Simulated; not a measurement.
Single-point calculation, with input and output: Ti₃O₅ (part 1 of 2)

Ti₃O₅ (16 atoms in the cell), computed with DFT r2SCAN, scalar-relativistic, plane waves, PAW, spin-polarised.

The structure derives from an entry of the Crystallography Open Database. It belongs to a series of runs on one base structure; here: structure reported for this formula (Cmcm, No. 63). Figures and captions count atoms from 1; the log counts them from 0 in places.

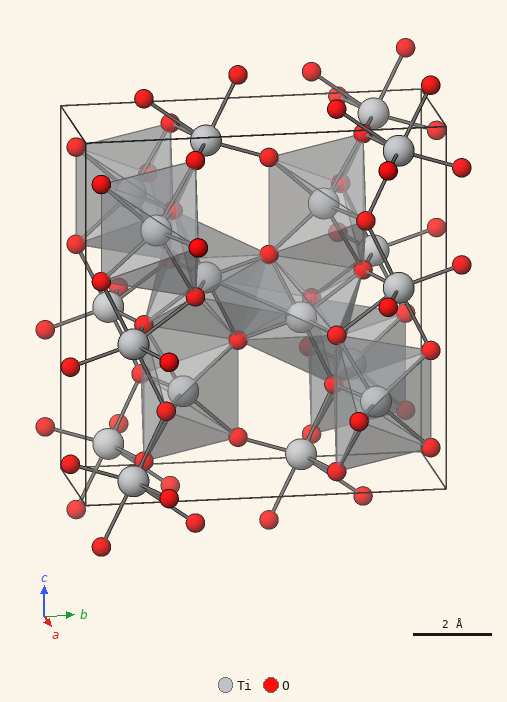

The input geometry (polyhedral view of the cell 2 times as large as that of the calculation, set on its symmetry axes, seen slightly off an axis; polyhedra are completed across the faces of the cell). An atom can appear more than once, as a periodic image.

**Input**
```yaml
crystal:
  lattice:
    - [1.8735, -4.7325, 0.0]
    - [1.8735, 4.7325, 0.0]
    - [0.0, 0.0, 9.715]
  atoms:
    - { symbol: Ti, position: [0.868, 0.132, 0.061], spin: 1.0 }
    - { symbol: Ti, position: [0.132, 0.868, 0.561], spin: 1.0 }
    - { symbol: Ti, position: [0.132, 0.868, 0.939], spin: 1.0 }
    - { symbol: Ti, position: [0.868, 0.132, 0.439], spin: 1.0 }
    - { symbol: Ti, position: [0.805, 0.195, 0.75], spin: 1.0 }
    - { symbol: Ti, position: [0.195, 0.805, 0.25], spin: 1.0 }
    - { symbol: O, position: [0.696, 0.304, 0.562] }
    - { symbol: O, position: [0.304, 0.696, 0.062] }
    - { symbol: O, position: [0.304, 0.696, 0.438] }
    - { symbol: O, position: [0.696, 0.304, 0.938] }
    - { symbol: O, position: [0.957, 0.043, 0.616] }
    - { symbol: O, position: [0.043, 0.957, 0.116] }
    - { symbol: O, position: [0.043, 0.957, 0.384] }
    - { symbol: O, position: [0.957, 0.043, 0.884] }
    - { symbol: O, position: [0.223, 0.777, 0.75] }
    - { symbol: O, position: [0.777, 0.223, 0.25] }
basis:
  ecutwfc: 500
kpoints:
  mp_grid: { grid: [6, 6, 2] }
hamiltonian:
  xc: r2scan
scf:
  occupations: { method: gaussian, width: 0.1 }
  lower_state_search: "off"
output:
  forces: true
  stress: true
  eigenvalues: true
  populations: true
magnetization:
  spin_polarized: true
```

Run as:
```bash
dft run input.yaml --threads 1 --pin off --max-ram 3072MiB --backend cpu --events-out ev --progress --plain --runs-dir out
```

**Output**
```
Engine: dft, aarch64-unknown-linux-gnu
Pseudopotentials: kind: paw
Pseudopotential: Ti, paw, valence charge 12, recommended cutoff 500 eV (meta_gga), Ti.paw
Pseudopotential: O, paw, valence charge 6, recommended cutoff 500 eV (meta_gga), O.paw
Functional definition: r2SCAN
  parameter k0 = 0.174
  parameter k1 = 0.065
  parameter a1 = 4.9479
  exchange = r2scan_x(k0 = k0, k1 = k1, a1 = a1)
  correlation = r2scan_c
Crystal: 16 atoms, lattice volume = 172.273 Å³
Basis set: ecut = 500 eV, 4361 PW (Γ), exchange–correlation on 160×160×288 points (64 copies of the dense FFT grid, shifted against one another)
Bands: 85, of which v1, the nominal top of the filled ones, is band 66 counted from 1 (65 counted from 0)
Symmetry: 8 space group operations
Space group: Cmcm (ITA 63), of the structure as read, at distance tolerance 5.6e-5 Å
Magnetic group: BNS 63.457 (UNI 555), of the structure as read, at distance tolerance 5.6e-5 Å
k-points: 26 of 72
Non-local potential: Ti, projectors of the file, l = 0: 3, l = 1: 2, l = 2: 3, l = 3: 1
Non-local potential: O, projectors of the file, l = 0: 2, l = 1: 2, l = 2: 1
PAW form: soft (Blöchl's): semilocal exchange-correlation on the pseudo side does not see the compensation charge
PAW frozen core: Ti, regenerated for the run's functional (the file was generated under x = pbe(κ = 0.804, μ = 0.2195149727645171), c = pbe(β = 0.06672455060314922))
PAW frozen core: O, regenerated for the run's functional (the file was generated under x = pbe(κ = 0.804, μ = 0.2195149727645171), c = pbe(β = 0.06672455060314922))
PAW one-centre angular grid: Ti, 590 points (default); XC on 160 Gauss nodes
PAW one-centre angular grid: O, 302 points (default); XC on 160 Gauss nodes
Initial density: superposition of atomic densities (chi_scale 0.1, normalization cell, long waves kept (reshape's long-wave potential 0.01 eV rms))
Starting moments: Σ|m| = 6 μB on 6 of 16 sites
Initial wavefunctions: pseudopotential atomic-orbital guess
Functional: x = r2scan, c = r2scan; τ floored in thin density (d = 2e-4 eV/Å³)
SCF iter   1: F=-20733.069034 eV  HF=-20735.571411 eV  |F-HF|=2.50e0  |Δ(HF+E_count)|=         —  Δρ=4.46e-2 (↑3.78e-2 ↓4.46e-2)  dr2=9.03e0  dr2_τ=4.73e-1  dr2_m=9.28e-1  M=3.998 μB ∫|m|=4.531 μB  β_m=0.30  ethr=3.10e-3  ⟨swp⟩=5.7  Hψ=16843  notcnv=0
preconditioner: auto → Kerker (q_TF=auto, 2.610 Å⁻¹)  [metal: Δε(μ)=0.016 eV  Ē_g=11.527 eV  σ=0.100 eV  W_gap=0.09  n_scr=46 (ndim 8)  ℏωp=25.9 eV  f_vac=0.011  D(μ)=11.33/eV (n_scr^D=112)]
spin=Collinear: Kerker preconditioning applied to the charge; magnetization (m = ρ↑ − ρ↓) channel mixes plain (no charge-response kernel on spin).
SCF iter   2: F=-20734.525162 eV  HF=-20735.646359 eV  |F-HF|=1.12e0  |Δ(HF+E_count)|=   7.49e-2  Δρ=3.29e-2 (↑2.46e-2 ↓3.29e-2)  dr2=5.22e0  dr2_τ=5.15e-2  dr2_m=4.02e-1  M=3.999 μB ∫|m|=4.483 μB  β_m=0.30  ethr=3.10e-3  ⟨swp⟩=2.6  Hψ=7010  notcnv=0  defer=480  κ⁻¹=1.0e0(r=1)
SCF iter   3: F=-20735.368945 eV  HF=-20735.689186 eV  |F-HF|=3.20e-1  |Δ(HF+E_count)|=   4.28e-2  Δρ=2.11e-2 (↑1.83e-2 ↓2.11e-2)  dr2=2.21e0  dr2_τ=2.82e-2  dr2_m=2.76e-1  M=3.999 μB ∫|m|=4.463 μB  β_m=0.30  ethr=3.10e-3  ⟨swp⟩=2.5  Hψ=6219  notcnv=0  defer=480  κ⁻¹=3.3e-1(r=2)
SCF iter   4: F=-20735.680373 eV  HF=-20735.729457 eV  |F-HF|=4.91e-2  |Δ(HF+E_count)|=   4.03e-2  Δρ=1.31e-2 (↑1.25e-2 ↓1.31e-2)  dr2=8.52e-1  dr2_τ=1.05e-2  dr2_m=1.42e-1  M=3.997 μB ∫|m|=4.412 μB  β_m=0.30  ethr=1.68e-3  ⟨swp⟩=2.7  Hψ=6386  notcnv=0  defer=480  κ⁻¹=6.1e-2(r=3)
SCF iter   5: F=-20735.846728 eV  HF=-20735.761478 eV  |F-HF|=8.52e-2  |Δ(HF+E_count)|=   3.20e-2  Δρ=1.17e-2 (↑1.17e-2 ↓7.14e-3)  dr2=2.52e-1  dr2_τ=6.80e-3  dr2_m=1.03e-1  M=3.999 μB ∫|m|=4.369 μB  β_m=0.30  ethr=6.46e-4  ⟨swp⟩=2.2  Hψ=6288  notcnv=0  defer=481  κ⁻¹=2.5e-3(r=4)
SCF iter   6: F=-20735.822450 eV  HF=-20735.844812 eV  |F-HF|=2.24e-2  |Δ(HF+E_count)|=   8.33e-2  Δρ=6.86e-3 (↑6.56e-3 ↓6.86e-3)  dr2=1.45e-1  dr2_τ=3.11e-3  dr2_m=4.62e-2  M=3.998 μB ∫|m|=4.352 μB  β_m=0.30  ethr=1.91e-4  ⟨swp⟩=2.6  Hψ=7343  notcnv=0  defer=477  κ⁻¹=9.5e-4(r=5)
SCF iter   7: F=-20735.909451 eV  HF=-20735.873431 eV  |F-HF|=3.60e-2  |Δ(HF+E_count)|=   2.86e-2  Δρ=5.32e-3 (↑5.21e-3 ↓5.32e-3)  dr2=2.83e-2  dr2_τ=1.88e-3  dr2_m=3.50e-2  M=4.000 μB ∫|m|=4.345 μB  β_m=0.30  ethr=1.10e-4  ⟨swp⟩=2.4  Hψ=6552  notcnv=0  defer=473  κ⁻¹=3.2e-4(r=6)
SCF iter   8: F=-20735.909317 eV  HF=-20735.898666 eV  |F-HF|=1.07e-2  |Δ(HF+E_count)|=   2.52e-2  Δρ=5.22e-3 (↑5.22e-3 ↓3.45e-3)  dr2=2.05e-2  dr2_τ=8.70e-4  dr2_m=2.70e-2  M=4.000 μB ∫|m|=4.333 μB  β_m=0.30  ethr=2.15e-5  ⟨swp⟩=2.0  Hψ=8028  notcnv=0  defer=473  κ⁻¹=7.2e-5(r=7)
SCF iter   9: F=-20735.919050 eV  HF=-20735.911582 eV  |F-HF|=7.47e-3  |Δ(HF+E_count)|=   1.29e-2  Δρ=4.21e-3 (↑4.21e-3 ↓2.60e-3)  dr2=1.36e-2  dr2_τ=4.10e-4  dr2_m=1.67e-2  M=4.000 μB ∫|m|=4.327 μB  β_m=0.30  ethr=1.55e-5  ⟨swp⟩=1.8  Hψ=5200  notcnv=0  defer=472  κ⁻¹=3.0e-5(r=8)
SCF iter  10: F=-20735.917289 eV  HF=-20735.921087 eV  |F-HF|=3.80e-3  |Δ(HF+E_count)|=   9.50e-3  Δρ=2.68e-3 (↑2.68e-3 ↓2.26e-3)  dr2=1.50e-2  dr2_τ=4.57e-4  dr2_m=7.43e-3  M=4.000 μB ∫|m|=4.317 μB  β_m=1.20  ethr=1.03e-5  ⟨swp⟩=2.3  Hψ=7326  notcnv=0  defer=471
Mixer restart at iter 10: flushing history
spin-set hold released at iteration 10 (site moments contracting): the magnetisation degrees of freedom join the quasi-Newton model from the next iteration; the mixer history was flushed
SCF iter  11: F=-20735.935821 eV  HF=-20735.930202 eV  |F-HF|=5.62e-3  |Δ(HF+E_count)|=   9.11e-3  Δρ=2.37e-3 (↑2.37e-3 ↓8.00e-4)  dr2=5.04e-3  dr2_τ=2.95e-4  dr2_m=2.97e-3  M=4.000 μB ∫|m|=4.317 μB  β_m=1.20  ethr=1.03e-5  ⟨swp⟩=2.0  Hψ=7546  notcnv=0  defer=471  κ⁻¹=1.0e0(r=1)
SCF iter  12: F=-20735.936312 eV  HF=-20735.932966 eV  |F-HF|=3.35e-3  |Δ(HF+E_count)|=   2.76e-3  Δρ=1.90e-3 (↑1.90e-3 ↓6.51e-4)  dr2=6.82e-3  dr2_τ=1.03e-4  dr2_m=7.24e-4  M=4.000 μB ∫|m|=4.313 μB  β_m=1.20  ethr=3.82e-6  ⟨swp⟩=2.0  Hψ=6629  notcnv=0  defer=471  κ⁻¹=3.2e-2(r=2)
SCF iter  13: F=-20735.938657 eV  HF=-20735.934660 eV  |F-HF|=4.00e-3  |Δ(HF+E_count)|=   1.69e-3  Δρ=1.53e-3 (↑1.53e-3 ↓7.05e-4)  dr2=4.16e-3  dr2_τ=4.70e-5  dr2_m=3.07e-4  M=4.000 μB ∫|m|=4.309 μB  β_m=1.20  ethr=3.82e-6  ⟨swp⟩=1.2  Hψ=4194  notcnv=0  defer=468  κ⁻¹=7.7e-3(r=3)
SCF iter  14: F=-20735.939523 eV  HF=-20735.936732 eV  |F-HF|=2.79e-3  |Δ(HF+E_count)|=   2.07e-3  Δρ=1.24e-3 (↑1.24e-3 ↓7.46e-4)  dr2=3.19e-3  dr2_τ=2.66e-5  dr2_m=1.21e-4  M=4.000 μB ∫|m|=4.306 μB  β_m=1.20  ethr=3.15e-6  ⟨swp⟩=1.8  Hψ=4328  notcnv=0  defer=468  κ⁻¹=1.1e-3(r=4)
SCF iter  15: F=-20735.940237 eV  HF=-20735.940310 eV  |F-HF|=7.34e-5  |Δ(HF+E_count)|=   3.58e-3  Δρ=3.95e-4 (↑3.59e-4 ↓3.95e-4)  dr2=6.80e-4  dr2_τ=1.12e-5  dr2_m=5.73e-5  M=4.000 μB ∫|m|=4.296 μB  β_m=1.20  ethr=2.41e-6  ⟨swp⟩=2.0  Hψ=7522  notcnv=0  defer=468  κ⁻¹=4.3e-4(r=5)
SCF iter  16: F=-20735.940453 eV  HF=-20735.940464 eV  |F-HF|=1.15e-5  |Δ(HF+E_count)|=   1.54e-4  Δρ=2.26e-4 (↑2.26e-4 ↓1.44e-4)  dr2=1.94e-4  dr2_τ=4.10e-6  dr2_m=1.18e-5  M=4.000 μB ∫|m|=4.295 μB  β_m=1.20  ethr=5.15e-7  ⟨swp⟩=2.0  Hψ=6979  notcnv=0  defer=466  κ⁻¹=2.3e-4(r=6)
SCF iter  17: F=-20735.940514 eV  HF=-20735.940518 eV  |F-HF|=3.54e-6  |Δ(HF+E_count)|=   5.34e-5  Δρ=1.50e-4 (↑1.50e-4 ↓1.09e-4)  dr2=1.01e-4  dr2_τ=1.69e-6  dr2_m=3.82e-6  M=4.000 μB ∫|m|=4.295 μB  β_m=1.20  ethr=1.47e-7  ⟨swp⟩=2.0  Hψ=6838  notcnv=0  defer=466  κ⁻¹=1.8e-4(r=7)
SCF iter  18: F=-20735.940545 eV  HF=-20735.940545 eV  |F-HF|=3.77e-7  |Δ(HF+E_count)|=   2.74e-5  Δρ=6.02e-5 (↑5.45e-5 ↓6.02e-5)  dr2=2.65e-5  dr2_τ=2.36e-7  dr2_m=1.59e-6  M=4.000 μB ∫|m|=4.295 μB  β_m=1.20  ethr=7.63e-8  ⟨swp⟩=2.0  Hψ=6918  notcnv=0  defer=466  κ⁻¹=6.2e-5(r=8)
SCF iter  19: F=-20735.940782 eV  HF=-20735.940780 eV  |F-HF|=1.93e-6  |Δ(HF+E_count)|=   2.35e-4  Δρ=4.05e-5 (↑4.05e-5 ↓3.27e-5)  dr2=7.98e-6  dr2_τ=1.61e-7  dr2_m=1.79e-7  M=4.000 μB ∫|m|=4.294 μB  β_m=1.20  ethr=2.01e-8  ⟨swp⟩=2.0  Hψ=7530  notcnv=0  defer=469  κ⁻¹=6.1e-4(r=8)
SCF iter  20: F=-20735.940784 eV  HF=-20735.940782 eV  |F-HF|=1.48e-6  |Δ(HF+E_count)|=   2.16e-6  Δρ=2.64e-5 (↑2.46e-5 ↓2.64e-5)  dr2=3.92e-6  dr2_τ=8.53e-8  dr2_m=6.48e-8  M=4.000 μB ∫|m|=4.295 μB  β_m=1.20  ethr=6.04e-9  ⟨swp⟩=2.0  Hψ=6569  notcnv=0  defer=469  κ⁻¹=2.5e-4(r=8)
SCF iter  21: F=-20735.940784 eV  HF=-20735.940784 eV  |F-HF|=2.70e-7  |Δ(HF+E_count)|=   2.11e-6  Δρ=2.04e-5 (↑2.04e-5 ↓1.09e-5)  dr2=1.42e-6  dr2_τ=2.36e-8  dr2_m=1.52e-7  M=4.000 μB ∫|m|=4.295 μB  β_m=1.20  ethr=2.97e-9  ⟨swp⟩=2.0  Hψ=7185  notcnv=0  defer=469  κ⁻¹=1.2e-4(r=8)
SCF iter  22: F=-20735.940785 eV  HF=-20735.940785 eV  |F-HF|=2.86e-8  |Δ(HF+E_count)|=   3.00e-7  Δρ=9.61e-6 (↑9.61e-6 ↓8.54e-6)  dr2=3.52e-7  dr2_τ=6.92e-9  dr2_m=1.15e-8  M=4.000 μB ∫|m|=4.295 μB  β_m=1.20  ethr=1.07e-9  ⟨swp⟩=2.0  Hψ=7177  notcnv=0  defer=469  κ⁻¹=6.3e-5(r=8)
SCF iter  23: F=-20735.940785 eV  HF=-20735.940785 eV  |F-HF|=3.65e-8  |Δ(HF+E_count)|=   1.16e-7  Δρ=6.83e-6 (↑6.83e-6 ↓6.32e-6)  dr2=1.55e-7  dr2_τ=4.03e-9  dr2_m=4.48e-9  M=4.000 μB ∫|m|=4.295 μB  β_m=1.20  ethr=2.67e-10  ⟨swp⟩=2.1  Hψ=6401  notcnv=0  defer=469  κ⁻¹=8.5e-5(r=8)
SCF iter  24: F=-20735.940785 eV  HF=-20735.940785 eV  |F-HF|=7.07e-8  |Δ(HF+E_count)|=   8.08e-8  Δρ=3.56e-6 (↑3.56e-6 ↓2.79e-6)  dr2=5.02e-8  dr2_τ=1.03e-9  dr2_m=3.06e-9  M=4.000 μB ∫|m|=4.295 μB  ethr=7.58e-11  ⟨swp⟩=12.1  Hψ=19364  notcnv=0
SCF 1 converged in 24 iterations: F = -20735.940785 eV  dr2 = 5.02e-8
  greatest PAW one-centre occupation: 1.003 electrons in one spin orbital (limit 2), on the Ti atom at site 5 (counted from 0), in its partial waves of l = 1
```

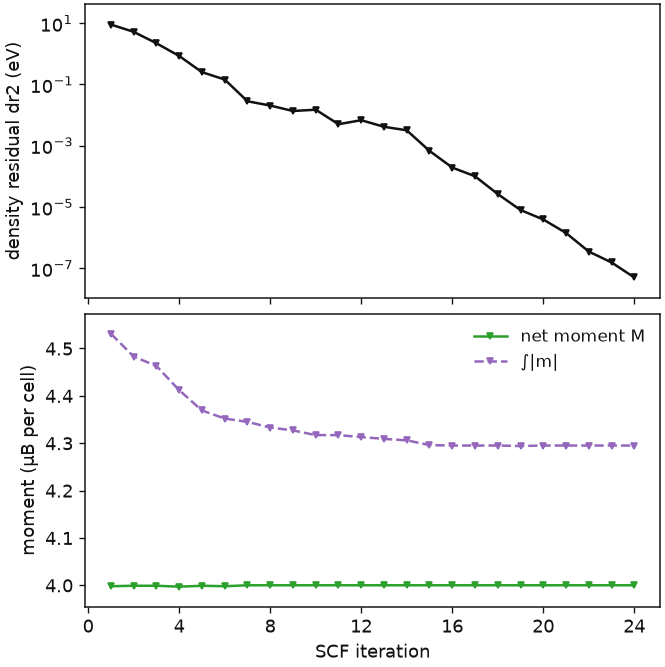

Convergence of the self-consistent field: density residual dr2 and magnetic moment against the SCF iteration. The residual falls almost steadily, with no more than small rises. The net moment stays at 4.0 μB per cell.

```
this state was not tested for a lower state beside it, because the mixer in use, unlike msr1, does not test its closes by its own steps (another_mixer; see scf.mixing.algorithm and scf.lower_state_search)
SCF converged after 24 iterations
Magnetization: 4.0000 μB (68.0000 up, 64.0000 down)
Absolute magnetization: 4.2985 μB (∫|ρ↑−ρ↓|, with the PAW one-centre terms)
Spin contamination: 0.0173 ħ² per cell (⟨S²⟩ above its minimum at these occupations)
Per-site moments (μB) at R_I (Å): [(0.2974108934032013, 0.7179255691385089), (0.2974108934032017, 0.7179255691385089), (0.29741089340320126, 0.7179255691385088), (0.2974108934032016, 0.7179255691385089), (0.7017791141792988, 0.8003466784722981), (0.7017791141792991, 0.8003466784722982), (0.009322815698849449, 0.8122209645674499), (0.009322815698849414, 0.8122209645674499), (0.009322815698849393, 0.8122209645674499), (0.009322815698849452, 0.8122209645674499), (-0.027830357997316976, 0.7179255691385089), (-0.027830357997316965, 0.7179255691385089), (-0.02783035799731691, 0.7179255691385089), (-0.02783035799731704, 0.7179255691385088), (0.020518001987052028, 0.8365089144487363), (0.020518001987052045, 0.8365089144487363)]
Free energy (F): -20735.940785 eV
Harris-Foulkes:  -20735.940785 eV  (|F-HF|=7.07e-8)
Internal energy: -20735.902033 eV  (E = F + TS)
E sigma→0 (E₀):  -20735.921409 eV
Entropy (-TS):   -0.038752 eV (-2.422 meV/atom)
Fermi energy:    12.676683 eV
```

The r2SCAN single point behind this (16 atoms in its input) took 4.4 min (wall time) on one thread of Arm Neoverse V2, with a peak memory of 1.3 GiB. The host was shared with other jobs. The program was a development build.
